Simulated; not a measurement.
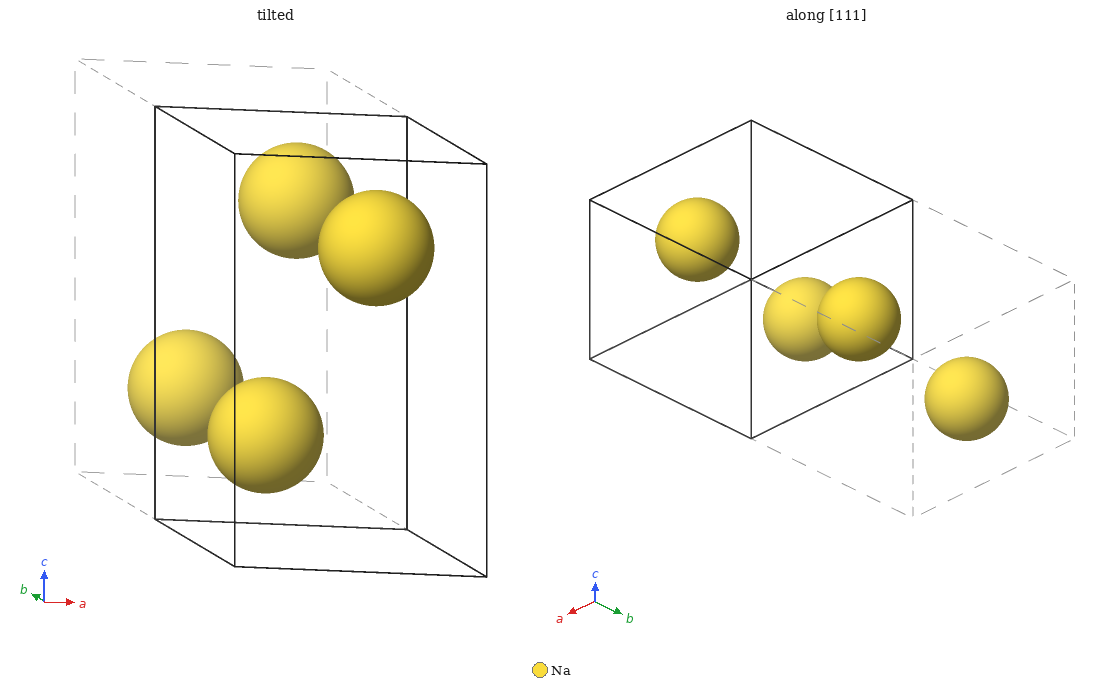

Shown here is a spheres-only view of the crystal, taken slightly off an axis and along [111]. The conventional unit cell (solid box) is repeated to 1×2×1 cells.

Summary of the structure:

- The element is sodium.
- The atoms follow space group P6_3/mmc (No. 194); the Bravais lattice is primitive hexagonal.
- Among the common structure types it is hexagonal close-packed (Mg type).
- The cell holds two atoms.
- Each Na has twelve Na in an anticuboctahedral arrangement.

It goes back to a measured structure from the Crystallography Open Database. The cell was then strained or its atoms displaced on purpose. It was run through an electronic-structure code as a DFT input.

Cost: the run behind this (2 atoms in its input) took 4.2 s of wall time on one thread of Arm Neoverse V1, with a peak memory of 0.34 GiB. The host was shared with other jobs. The program was a development build.
